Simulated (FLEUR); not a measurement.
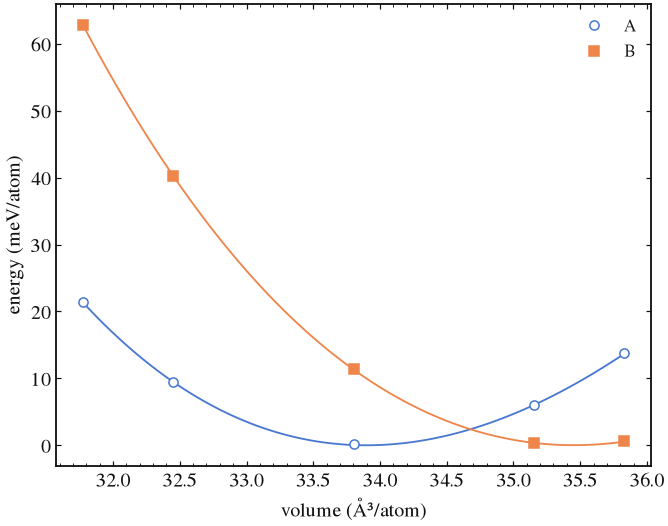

The figure compares two calculations of the energy against volume, each curve from its own zero. The first is for Sn, space group Fd-3m (No. 227).

The cell holds 2 atoms.

Computed with FLEUR MaX-R8.1 (later development tree): all-electron LAPW DFT, no spin polarisation; energies at scaled volumes of the given cell, shape and fractions fixed, counted from the fit's minimum, third-order Birch-Murnaghan fit. Level: LDA.

k mesh 7×7×7; occupations Fermi–Dirac; smearing width 0.05 eV; potentials all electron; program settings basis FLAPW, kmax 4.12 1/bohr.

In the second, the level changes from LDA to r2SCAN. The second calculation uses k mesh 7×7×7.

Question: Which of A and B is the second calculation, and what did the change do?

Answer: B. The equilibrium volume rises from 33.90 to 35.45 Å³/atom (+4.6 %) and the bulk modulus falls from 44.8 to 43.2 GPa (−3.6 %).

V0 and the bulk modulus come from third-order Birch–Murnaghan fits.
